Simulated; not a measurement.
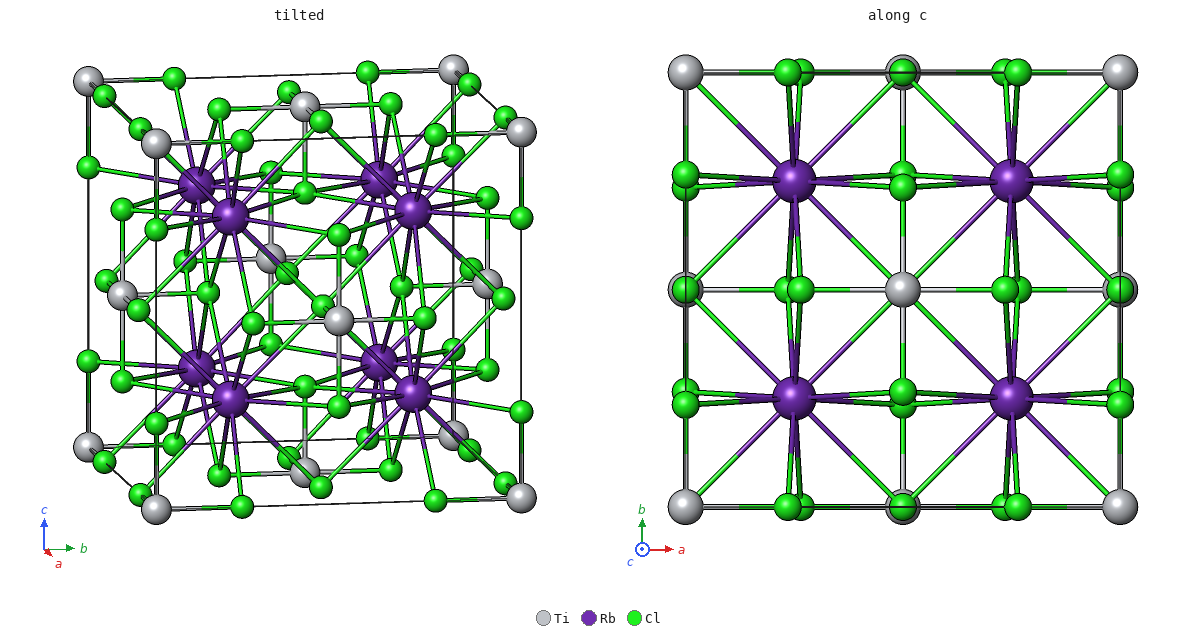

The image is a ball-and-stick drawing of a crystal, viewed slightly off an axis and along the c axis. The conventional unit cell is outlined; an atom on or near a face, edge or corner is repeated at each equivalent position. Cell: a = 10.03 Å, b = 10.03 Å, c = 10.03 Å, α = 90.00°, β = 90.00°, γ = 90.00°.

Where the cell comes from: a structure as deposited in the Crystallography Open Database, scaled to 103.2 % of the listed volume. No relaxation was applied. The program was used for an electronic-structure calculation on it.

Characterise what is shown.

Answer. The solid is Rb2TiCl6. Its lattice is face-centred cubic, its space group Fm-3m (No. 225). In the cell are 8 Rb, 4 Ti, 24 Cl, which makes 4 formula units. Ti is linked to six Cl in an octahedral arrangement at about 2.4 Å. The coordination shell of Rb holds twelve Cl in a cuboctahedral arrangement at about 3.5 Å. The neighbours of Cl are four Rb and one Ti in a distorted square pyramidal arrangement (about 3.5 Å to Rb, 2.4 Å to Ti). With all bonds counted the structure is a three-dimensional framework. Leaving out the bonds to Rb, what remains is separate TiCl6 groups.

Run with DFT, PAW plane waves, r2SCAN and these settings: wavefunction cutoff 500 eV, k-points about 0.22 Å⁻¹ apart, cold smearing of 0.017 eV, no spin polarisation.

What is the electronic character?

Answer. A semiconductor at this level, with a gap of 2.44 eV on the k-mesh.

What net charge does each kind of atom have (Bader)?

Answer. Rb +0.89 e; Ti +2.12 e; Cl -0.65 e.

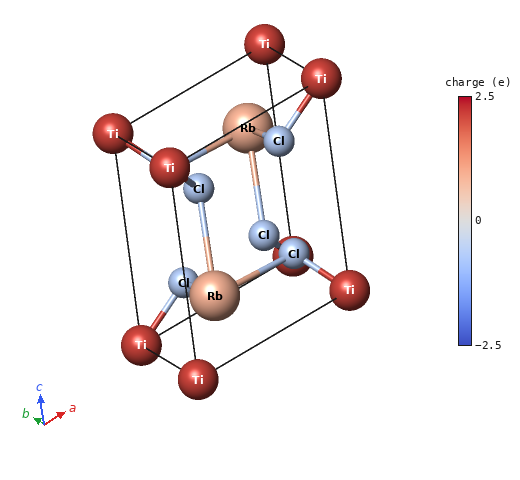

The atoms coloured by those charges. The run's cell of 9 atoms is drawn, so axes and origin can differ from the first picture.

Is this an equilibrium geometry for the method given?

Answer. No. The largest force is 0.07 eV/Å, on Cl. The pressure is -0.3 GPa, so the cell would contract.

The run behind this (9 atoms in its input) took 82 s on one thread (processor not recorded). The program was a development build.
